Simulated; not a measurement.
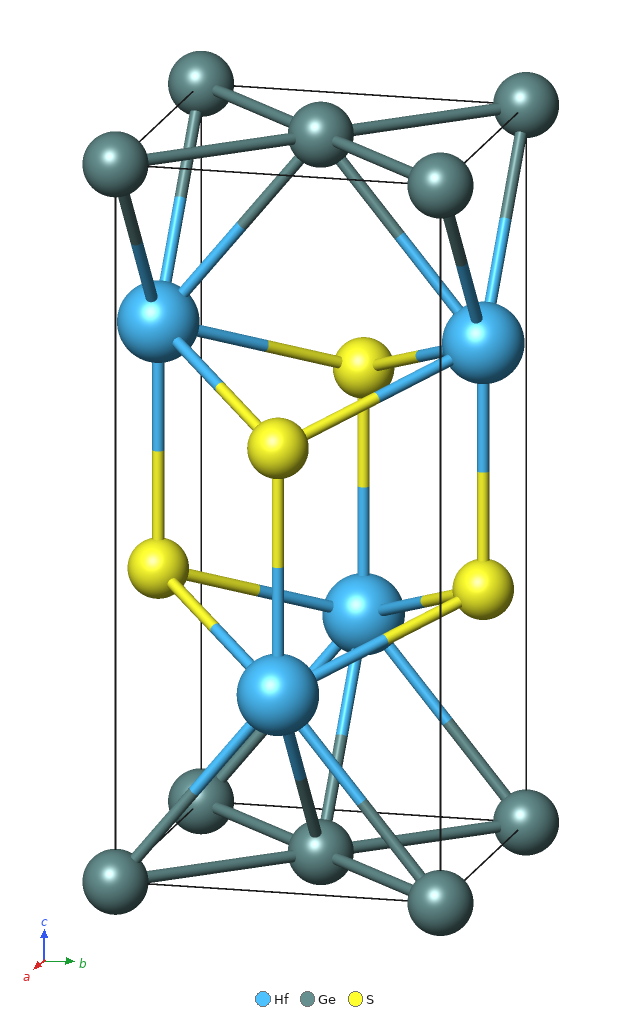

Drawn in the ball-and-stick manner and seen slightly off an axis. The frame is the conventional unit cell; atoms at its boundary are shown with their periodic copies. Cell: a = 3.58 Å, b = 3.58 Å, c = 7.90 Å, α = 90.00°, β = 90.00°, γ = 90.00°.

It goes back to a structure as deposited in the Crystallography Open Database. Earlier steps of the study, as a rule a relaxation of our own, may have changed the cell and positions, so they can lie some per cent off the listed ones. It went into a calculation with the program.

Give a description of the structure.

The structure is one of HfGeS. Space group: P4/nmm (No. 129). Lattice: primitive tetragonal. Prototype: PbFCl type. In the cell are 2 Hf, 2 Ge, 2 S, which makes 2 formula units. The coordination shell of Hf holds five S and four Ge (about 2.7 Å to S, 2.8 Å to Ge). The neighbours of Ge are four Hf and four Ge (about 2.8 Å to Hf, 2.5 Å to Ge). S is linked to five Hf at about 2.7 Å. Some metal-metal contacts may not be counted. The bonds build a three-dimensional framework.

Calculation details: DFT PBEsol, scalar-relativistic, plane waves, PAW; 420 eV cutoff, k-grid 10×10×6, Gaussian smearing of 0.1 eV, no spin polarisation.

Is it conducting or gapped at this level?

No gap: in this calculation bands cross the Fermi level.

How are the electrons shared out in a Bader analysis?

Hf +1.71 e; Ge -0.55 e; S -1.16 e.

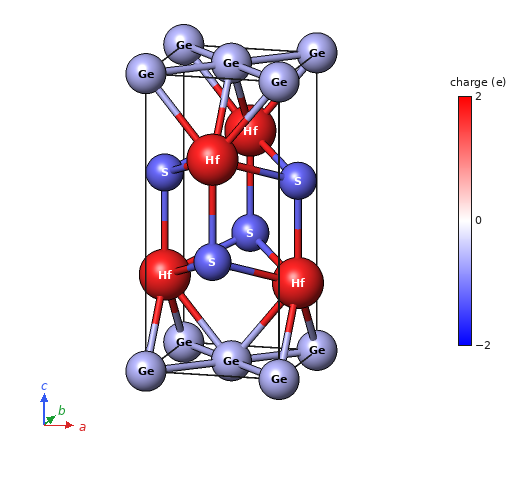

The atoms coloured by those charges. The run's cell of 6 atoms is drawn.

Is this the optimised geometry for these settings?

Yes. All forces vanish to within 0.01 eV/Å. The pressure is 0.0 GPa, close to zero.

Timing: a run of the PBEsol single point behind this (6 atoms in its input) needed 1.9 min (wall time) on one thread of Arm Neoverse V2, with a peak memory of 0.88 GiB. Launch command: `dft run input.yaml --threads 1 --pin off --max-ram 2560MiB --backend cpu --events-out ev --progress --plain --runs-dir out`. The host was shared, so the time is rough. The program was a development build.
